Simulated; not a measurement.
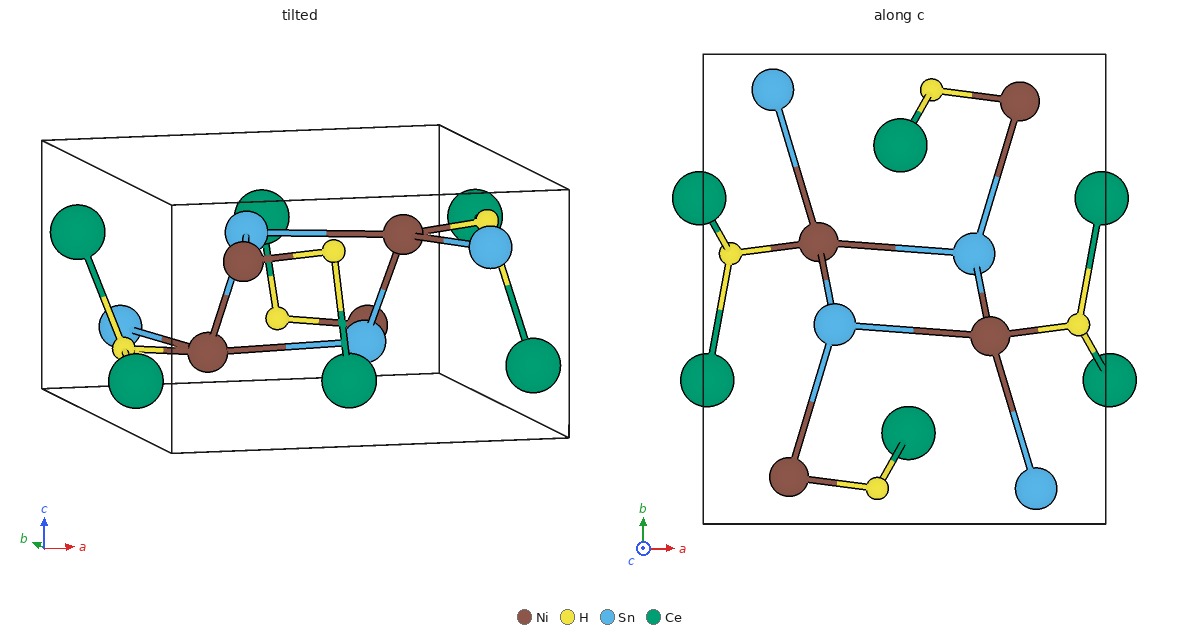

We look at a ball-and-stick model of the crystal slightly off an axis and along the c axis. One conventional unit cell is framed, with atoms on its boundary repeated.

Size of the cell: a = 7.176 Å, b = 8.373 Å, c = 4.360 Å, α = 90.00°, β = 90.00°, γ = 90.00°.

Treated as bonds: Ce–H up to 2.82 Å, H–Ni up to 2.01 Å, Ni–Sn up to 2.93 Å (cut-off distances).

Which compound is drawn?

CeNiSnH. The cell holds 4 Ce, 4 Ni, 4 Sn, 4 H, counting shared atoms by their share.

Which of the 230 space groups is it?

Pna2_1 (No. 33), with Ni on 4a, H on 4a, Sn on 4a and Ce on 4a.

Does the bonding give isolated units, chains, sheets or a framework?

The bonds build a three-dimensional framework.

The geometry is that of a structure as deposited in the Crystallography Open Database, scaled to 97.4 % of the listed volume, without relaxation. It was run through an electronic-structure code as a DFT input.

At this level of theory the cell isn't at rest (force components up to 1.2 eV/Å), so its distances can differ from those at equilibrium, the more so the softer the solid.

Timing: the run behind this (16 atoms in its input) took 3.4 min of wall time on one thread (processor not recorded). The program was a development build.
